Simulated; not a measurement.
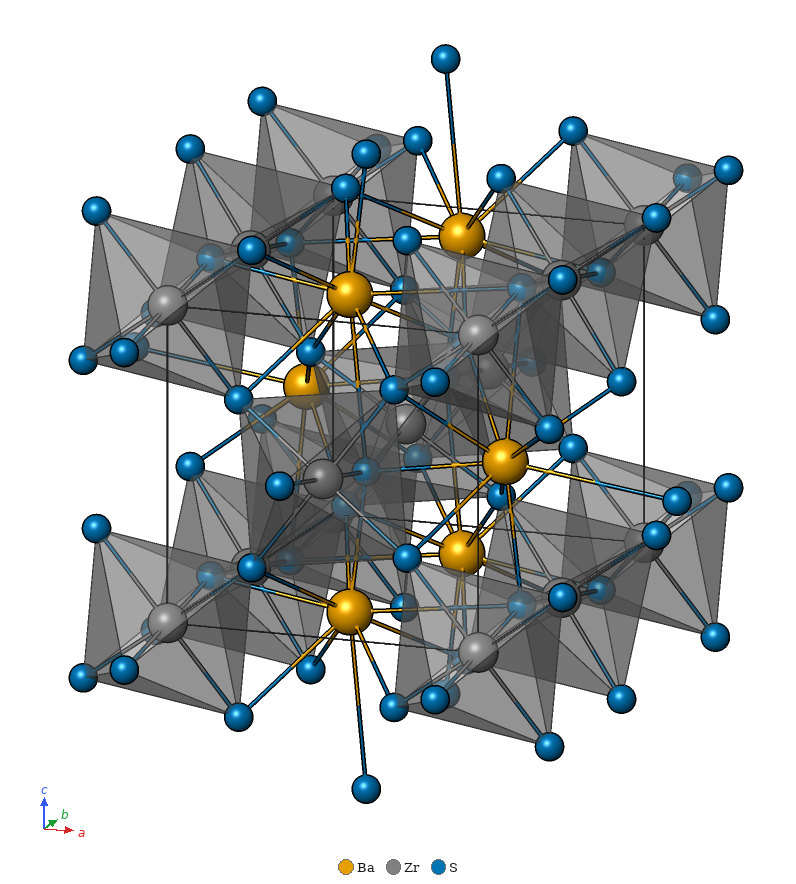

Structure drawing (polyhedral), viewed slightly off an axis. Lines trace the edges of the conventional unit cell. A few atoms beyond the faces are included.

BaZrS$_{3}$, space group Pnma (No. 62), a = 7.130 Å, b = 10.030 Å, c = 7.036 Å, α = 90.00°, β = 90.00°, γ = 90.00°. Starting structure: a structure listed in the Materials Project. Earlier steps of the study may have refined or changed the cell and positions. It was the input of a calculation with the program.

This one geometry was computed with an electronic-structure code (DFT, plane waves, PAW) at five levels of theory: PBE0, HSE06, r2SCAN, PBE with spin-orbit coupling and PBE. It was relaxed beforehand with r2SCAN.

> How does the band gap change with the level of theory?

PBE with spin-orbit coupling: a gap of 0.99 eV, direct; PBE: a gap of 1.04 eV, direct; r2SCAN: a gap of 1.36 eV, direct; HSE06: a gap of 1.80 eV, direct; PBE0: a gap of 2.47 eV, direct.

> Collect the results in a table.

| level | cutoff (eV) | k-mesh of the run's cell | gap (eV) | pressure (GPa) |
| --- | --- | --- | --- | --- |
| PBE0 | 420 | 2×2×2 | 2.47 | -0.7 |
| HSE06 | 420 | 2×2×2 | 1.80 | -0.6 |
| r2SCAN | 500 | 4×4×4 | 1.36 | 0.0 |
| PBE with spin-orbit coupling | 420 | 4×4×4 | 0.99 | 0.3 |
| PBE | 420 | 4×4×4 | 1.04 | 0.3 |

Gaps are taken on the k-mesh or band path of each run.

Cost: 5 timed runs behind this (inputs of 20 atoms) took 4.7 to 67 s of wall time each (median 11 s), on one NVIDIA H100 GPU, with 4 threads of AMD EPYC 7R13 (Zen 3). Among them: r2SCAN single point, 4.7 s; PBE band structure, 11 s; HSE06 single point, 51 s; PBE0 single point, 67 s. The times give a sense of scale, and aren't a controlled comparison. The hosts were shared, so the times are rough. The program was a development build.
